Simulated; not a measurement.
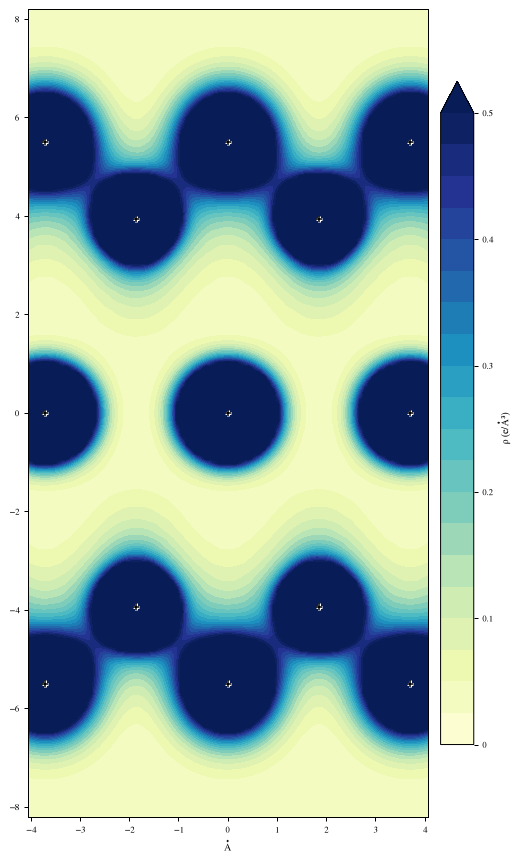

The valence electron density on a plane through atoms (crosses mark nuclei in the plane).

Level of theory: Kohn-Sham DFT of a periodic cell, PBEsol, built-in PAW.

Candidates:
A. RbFe2As2, a = 3.71 Å, b = 3.71 Å, c = 15.73 Å, α = 90.00°, β = 90.00°, γ = 90.00°. Space group I4/mmm; a cell that goes back to a database of computed crystals (as listed there, or changed since), not necessarily the ambient phase; not relaxed (largest force 1.3 eV/Å); computed pressure about −8 GPa in this cell; spin-polarised.
B. MoN2, a = 10.94 Å, b = 3.81 Å, c = 4.27 Å, α = 90.00°, β = 112.27°, γ = 90.00°. Space group C2/m; a cell that goes back to a database of computed crystals (as listed there, or changed since), not necessarily the ambient phase; not relaxed (largest force 1.5 eV/Å); computed pressure about −20 GPa in this cell.

> Which system is this?

Candidate A: RbFe2As2 on the (010) plane of the conventional cell, which holds Rb, As and Fe. Fe–As (2.43 Å): ρ is about 0.46 e/Å³ halfway.

Timing: of two timed runs behind this (PBEsol single point; inputs of 5 to 6 atoms), the shorter took 24 s of wall time and the longer 80 s, on 1 to 2 threads of Arm Neoverse V2 or Intel Xeon at 2.3 GHz. The hosts were shared, so the times are rough. The program was a development build.
